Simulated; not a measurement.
Input file:

```
crystal:
  lattice:
    - [2.2416642487, -5.7908759861, 0.0]
    - [1.8426197039, 5.6484009645, 0.0]
    - [0.0, 0.0, 12.5702440454]
  atoms:
    - { symbol: Si, position: [0.7570666288, 0.2429333712, 0.9449750226] }
    - { symbol: Si, position: [0.2429333712, 0.7570666288, 0.0550249774] }
    - { symbol: Si, position: [0.7570666288, 0.2429333712, 0.5550249774] }
    - { symbol: Si, position: [0.2429333712, 0.7570666288, 0.4449750226] }
    - { symbol: Si, position: [0.4287015211, 0.5712984789, 0.1572276936] }
    - { symbol: Si, position: [0.5712984789, 0.4287015211, 0.8427723064] }
    - { symbol: Si, position: [0.4287015211, 0.5712984789, 0.3427723064] }
    - { symbol: Si, position: [0.5712984789, 0.4287015211, 0.6572276936] }
    - { symbol: Si, position: [0.9711041075, 0.0288958925, 0.9092746508] }
    - { symbol: Si, position: [0.0288958925, 0.9711041075, 0.0907253492] }
    - { symbol: Si, position: [0.9711041075, 0.0288958925, 0.5907253492] }
    - { symbol: Si, position: [0.0288958925, 0.9711041075, 0.4092746508] }
basis:
  ecutwfc: 420
kpoints:
  mp_grid: { grid: [10, 10, 4] }
hamiltonian:
  xc: lda
  pseudopotentials: { kind: paw, paw: { folder: soft_1 } }
scf:
  occupations: { method: gaussian, width: 0.03 }
output:
  forces: true
  stress: true
  eigenvalues: true
  write_density: true
  write_potential: true
  elf: true
  volumetric_format: npy
```

Run with:

```sh
dft run input.yaml --threads 4 --pin off --max-ram 8192MiB --backend cpu --events-out ev --progress --plain --runs-dir out
```

Below, planes, directions and counts refer to the conventional cell (a = 4.09 Å, b = 12.57 Å, c = 5.94 Å, α = 90.00°, β = 106.07°, γ = 90.00°).

Space group P2₁/m; a point of a scan over the structure, not its minimum; a structure from a database of computed crystals, not necessarily the ambient phase; changed on purpose from its base cell (engineering shear strain xy -0.0750, equal normal strain along x and y +0.0750); not relaxed (largest force 0.7 eV/Å); computed pressure about −9 GPa in this cell; PAW files of the earlier set (soft_1).

Computed with DFT LDA, scalar-relativistic, plane waves, PAW.

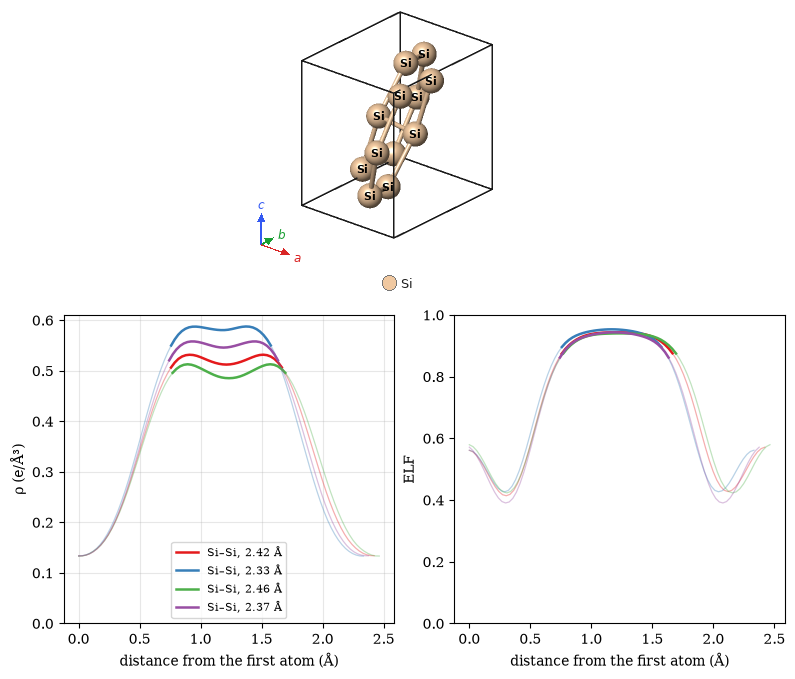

Si. Valence charge density (pseudo) and electron localisation function along straight lines between neighbouring atoms. Thin, pale parts lie inside the atomic spheres. The structure is drawn too.

The density is the valence pseudo-density of a PAW calculation; it isn't the true density close to the nuclei.

Compare the contacts.

Answer. Si–Si (2.42 Å): ρ at the midpoint is about 0.51 e/Å³; the ELF peaks at about 0.95 between the atoms, as expected for localised, covalent bonding.
Si–Si (2.33 Å): ρ at the midpoint is about 0.58 e/Å³; the ELF peaks at about 0.95 between the atoms; a shared electron pair.
Si–Si (2.46 Å): the density is about 0.49 e/Å³ at the midpoint; the ELF peaks at about 0.95 between the atoms, as expected for a covalent bond.
Si–Si (2.37 Å): ρ is about 0.55 e/Å³ halfway; the ELF peaks at about 0.95 between the atoms (localised, covalent bonding).

Timing: a run of the LDA single point behind this (12 atoms in its input) needed 27 s on 4 threads of Arm Neoverse V2, with a peak memory of 1.4 GiB. The host was shared with other jobs. The program was a development build.
